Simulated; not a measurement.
## Run report: Ga17N15, geometry relaxation (part 3 of 3)

Ga17N15 (defect cell, 32 atoms in the cell); DFT PBE, scalar-relativistic, plane waves, PAW, no spin polarisation; cutoff 420 eV, 2×2×2 k-mesh, Gaussian smearing of 0.01 eV. The structure derives from a Materials Project entry. It belongs to a series of runs on one base structure; here: Ga on a N site (c), charge +0, atoms relaxed at the host's cell.

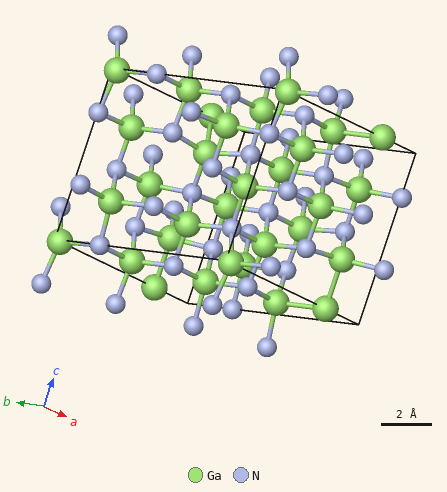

The geometry at step 5 of the log (ball-and-stick view of the cell of the calculation, seen at an oblique angle; bonded neighbours outside the cell are drawn too).

**Trajectory as extended XYZ, continued**
```
32
Lattice="4.5485 4.5485 4.5485 -4.5485 4.5485 -4.5485 -4.5485 -4.5485 4.5485" Properties=species:S:1:pos:R:3:forces:R:3 step=5 energy=-70078.80499
Ga   -4.3773    2.1030    2.1030   -0.0006   0.0006   0.0006
Ga   -0.0363    4.5633   -0.0363   -0.0015   0.0031  -0.0015
Ga   -2.2890    2.3106    4.5122   -0.0031   0.0015  -0.0015
Ga    0.0148    2.3106    2.3106    0.0031   0.0015   0.0015
Ga    2.1030    4.7197    2.1030    0.0006  -0.0006   0.0006
Ga   -4.5848   -2.2890    2.3106   -0.0015  -0.0031   0.0015
Ga   -0.0363   -0.0363    4.5633   -0.0015  -0.0015   0.0031
Ga    2.1030    2.1030    4.7197    0.0006   0.0006  -0.0006
Ga    0.1712    0.1712    0.1712   -0.0006  -0.0006  -0.0006
Ga   -2.2379   -2.2379    4.5633    0.0015   0.0015   0.0031
Ga   -2.2890    4.5122    2.3106   -0.0031  -0.0015   0.0015
Ga   -4.5848    2.3106   -2.2890   -0.0015   0.0015  -0.0031
Ga   -2.2379    4.5633   -2.2379    0.0015   0.0031   0.0015
Ga   -4.5337   -0.0363   -0.0363    0.0031  -0.0015  -0.0015
Ga   -2.2379    2.2595   -0.0363    0.0015  -0.0031  -0.0015
Ga   -2.2379   -0.0363    2.2595    0.0015  -0.0015  -0.0031
Ga    3.4114    3.4114    3.4114    0.0000   0.0000   0.0000
N    -1.1386    5.6234    1.1993    0.0011   0.0006  -0.0006
N    -3.3492    3.4129   -3.3492   -0.0006  -0.0011  -0.0006
N    -1.1371    3.4114    3.4114    0.0000   0.0000   0.0000
N    -3.4736    1.1993   -1.1386    0.0006  -0.0006   0.0011
N    -1.1371    3.4114   -1.1371    0.0000   0.0000   0.0000
N    -1.1386    1.1993    5.6234    0.0011  -0.0006   0.0006
N    -3.4736   -1.1386    1.1993    0.0006   0.0011  -0.0006
N    -1.1356    1.1993    1.1993   -0.0011  -0.0006  -0.0006
N     1.0749    3.4129    1.0749    0.0006  -0.0011   0.0006
N    -3.3492   -3.3492    3.4129   -0.0006  -0.0006  -0.0011
N    -1.1371   -1.1371    3.4114    0.0000   0.0000   0.0000
N     1.0749    1.0749    3.4129    0.0006   0.0006  -0.0011
N    -5.6841    1.0749    1.0749   -0.0011   0.0006   0.0006
N    -3.3492    3.4098    1.0749   -0.0006   0.0011   0.0006
N    -3.3492    1.0749    3.4098   -0.0006   0.0006   0.0011
```

**Summary**

| quantity | value |
| --- | --- |
| outcome | converged |
| electrons treated | 296 |
| free energy | −70078.8050 eV |
| Fermi energy | 11.077 eV |
| gap on the k-point mesh | none (metallic) |
| final volume | 376.41 Å³ |
| largest force (length of the vector) at the end | 0.004 eV/Å |
| wall time | 17 s (CPU time 62 s) |
| peak memory | 1 GiB |

**Remarks**

The k-point mesh may be coarse for a cell of this size, so the results may not be converged.
